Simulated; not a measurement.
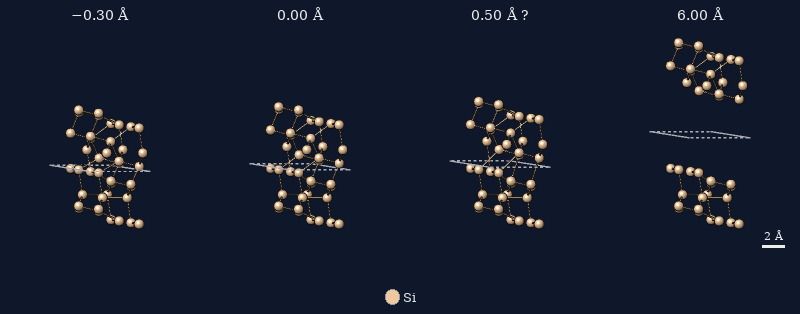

Energy scan for a crystal of Si (Ia-3), in which the crystal is pulled apart rigidly along the normal of the (0 1 1) plane of the conventional cell, at a cut between a plane of Si below and one of Si above, 0.95 Å apart. One cut stands in each cell, which starts 9.3 Å high; nothing is relaxed, and the dashed outline marks the cut. The picture is a ball-and-stick view of the layers on both sides of the cut, seen from the side, nearly along the cut plane.

Level of theory: DFT LDA, scalar-relativistic, plane waves, PAW. Set-up: plane-wave cutoff 420 eV; k-point mesh 7 × 7 × 4; occupations gaussian; smearing width 0.15 eV; no spin polarisation. Energies (free energies at the smearing named) are counted from the relaxed crystal.

```json
{"opening (Å)": "−0.30", "ΔE per area (J/m²)": "0.619"}
{"opening (Å)": "0.00", "ΔE per area (J/m²)": "0.000"}
{"opening (Å)": "0.25", "ΔE per area (J/m²)": "0.259"}
{"opening (Å)": "0.50", "ΔE per area (J/m²)": "?"}
{"opening (Å)": "1.00", "ΔE per area (J/m²)": "2.093"}
{"opening (Å)": "1.50", "ΔE per area (J/m²)": "2.965"}
{"opening (Å)": "2.00", "ΔE per area (J/m²)": "3.439"}
{"opening (Å)": "3.00", "ΔE per area (J/m²)": "3.785"}
{"opening (Å)": "4.50", "ΔE per area (J/m²)": "3.874"}
{"opening (Å)": "6.00", "ΔE per area (J/m²)": "3.884"}
```

Question: One row is withheld. What is its energy?

Answer: A straight line between the two neighbours gives 0.870 J/m². A cubic through the four nearest rows (0.00, 0.25, 1.00, 1.50) gives, with Lagrange weights, (−0.3333)(0.000) + (1.0667)(0.259) + (0.3333)(2.093) + (−0.0667)(2.965) = 0.776 J/m². The calculation gives 0.827 J/m², so the cubic is 0.051 J/m² too low and the straight line 0.043 J/m² too high, as the curve bends upwards here.

The whole profile:

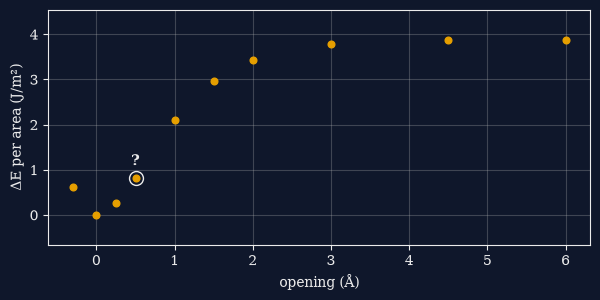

Timing: 10 of the runs behind this (LDA single point; inputs of 16 atoms) took 29 s to 1.8 min of wall time each (median 61 s), on 2 threads of Intel Xeon Platinum 8259CL (Skylake/Cascade Lake). Launch command: `dft run input.yaml --threads 2 --pin off --max-ram 5120MiB --backend cpu --events-out ev --progress --plain --runs-dir out`. The hosts were shared with other jobs. The program was a development build.
